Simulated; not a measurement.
**YSi$_{2}$: densities and their changes**

Space group P6/mmm; the calculation finds a residual pressure of about 11 GPa at this fixed cell.

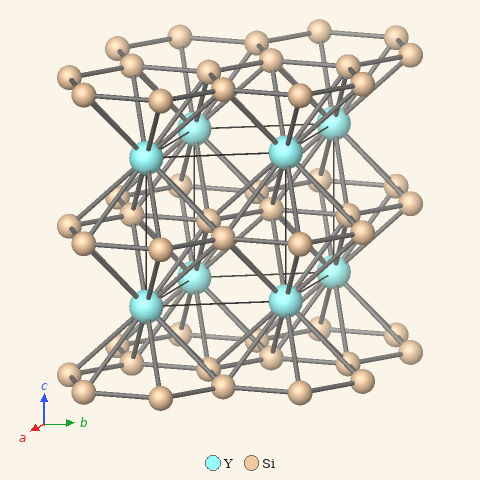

The conventional cell.

```
CELL_PARAMETERS angstrom
3.85000 0.00000 0.00000
-1.92500 3.33420 0.00000
0.00000 0.00000 4.14000
ATOMIC_POSITIONS crystal
Y 0.00000 0.00000 0.00000
Si 0.33333 0.66667 0.50000
Si 0.66667 0.33333 0.50000
```

Level of theory: DFT PBE, scalar-relativistic, plane waves, PAW.

Core electrons are frozen (PAW), so the maps are meaningful between the atoms, not at the nuclei.

Part 1: Bonding charge

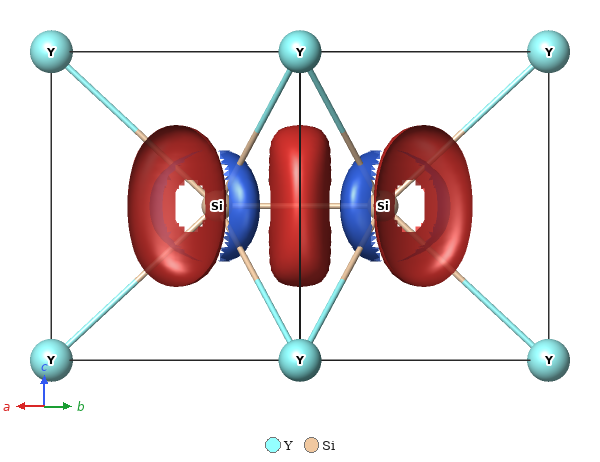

Deformation density (self-consistent density less superposed neutral spherical atoms): red surfaces at +0.03 and blue ones at −0.03 e/Å³, in the conventional cell seen along [110] (the regions close to the nuclei are left out). Cores are masked to 1.0 Å (Y) and 0.8 Å (Si).

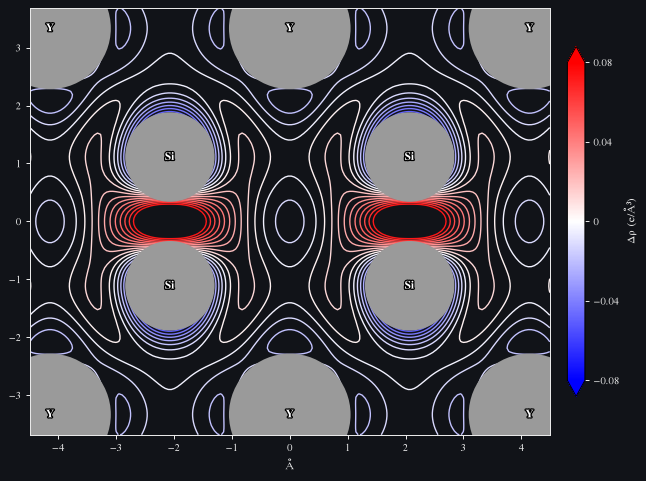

Also shown: a map on the (110) plane of the conventional cell, with grey discs over the atomic cores.

Q: Read the map: where is density gained and where lost?

A: Si–Si (2.22 Å): Δρ is +0.12 e/Å³ at the midpoint, where it peaks: a build-up of bond charge.
- Si–Y (3.04 Å): Δρ is about zero at the midpoint, so little or no bond charge builds up halfway.
- Over the whole cell, outside the masked cores, the largest gain, 0.12 e/Å³, lies 1.1 Å from a silicon nucleus, and the largest loss lies at the edge of the masked core of Si.
- In all about 0.15 e an atom is rearranged against the free atoms.
- Bader charges: Y +1.48 and Si −0.74 e. Among metals such charges hang on how the charge between the atoms is shared out.

Part 2: States by energy

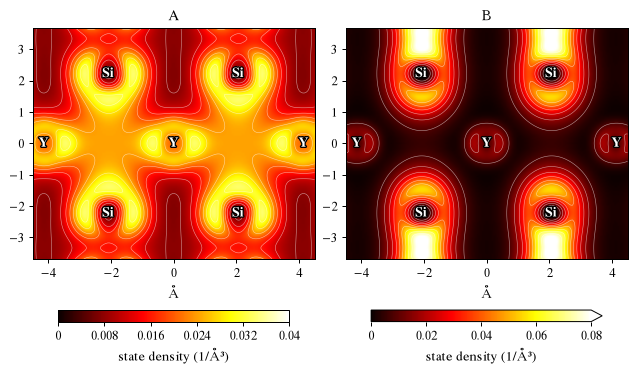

YSi$_{2}$: densities of the states in two energy windows, on the (110) plane of the conventional cell.

Q: Match the panels to the energy ranges (zero at the Fermi level): −12.9 to −8.6 eV and −1.2 to 0.0 eV.

A: Panel A: −1.2 to 0.0 eV, the filled states just under the Fermi level, mainly Y 4d (45 %), Si 3p (40 %) and Si 3s (15 %).
Panel B: −12.9 to −8.6 eV, the lower third of the occupied valence band, mainly Si 3s (55 %), Si 3p (25 %) and Y 4d (10 %).
The characters are Löwdin shares on a minimal set of atomic orbitals. At the bottom of an sp band the diffuse p orbitals of such a set take a share of s-like charge between the atoms, so the p share there is overstated.

Part 3: Change of volume

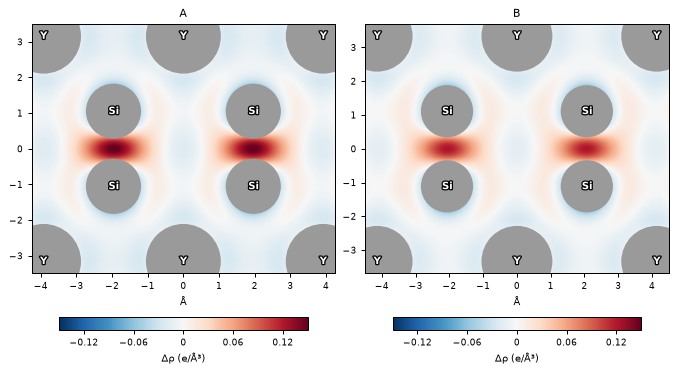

YSi$_{2}$: deformation density on the (110) plane of the conventional cell at two volumes, with the same fractional coordinates and one colour scale. Grey discs cover the cores.

Q: Which panel is the larger cell, by how much, and what changes?

A: B is the larger cell: A has 85 % of the volume of B.
From B to A, Si–Si goes from 2.22 to 2.11 Å, and Δρ at its midpoint from +0.12 to +0.15 e/Å³.
From B to A, Si–Y goes from 3.04 to 2.88 Å, and Δρ at its midpoint from −0.001 to −0.003 e/Å³.
The pressure is 11 GPa in B and 42 GPa in A.
The rearranged charge is 0.15 e an atom in B and 0.15 e in A.

Part 4: Moving an atom

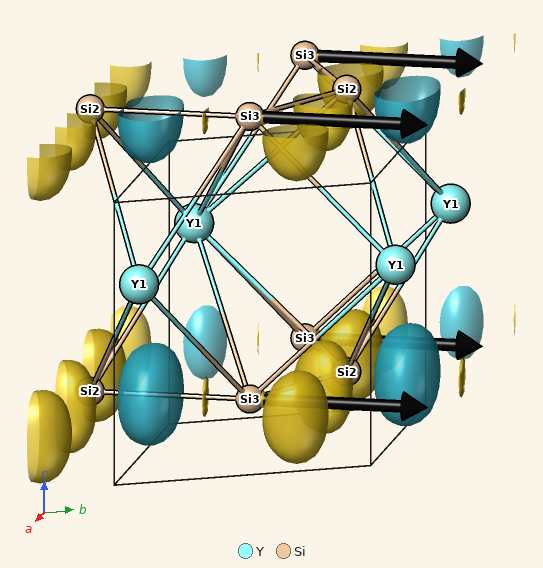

Si3 was moved by 0.10 Å along [1 2 0] in the axes of the cell drawn (arrow, not to scale). Change of the density less the rigid motion of the neutral atom's own density: yellow surfaces at +0.01 and cyan ones at −0.01 e/Å³, in the cell of the calculation (origin moved) seen slightly off an axis.

Q: How do the electrons respond beyond following the atom?

A: About 0.07 e is rearranged in the cell. Outside the cores the largest gain, 0.02 e/Å³, lies 0.9 Å from a silicon nucleus, and the largest loss lies at the edge of the masked core of Si.

Q: What restoring force does the calculation give for this move?

A: The force on it changes by 1.58 eV/Å along the move, against it: a stiffness of about 16 eV/Å² for this sublattice shift.

Part 5: Putting it together

The two pressures give a mean stiffness −ΔP/Δln V of about 193 GPa over this range, with the atoms held at their fractional positions.

Run times: 14 s (base cell), 2.4 s (state densities), 64 s (scaled cell) and 50 s (moved atom), on 1 thread of Intel(R) Xeon(R) 6975P-C (Granite Rapids) (shared host).
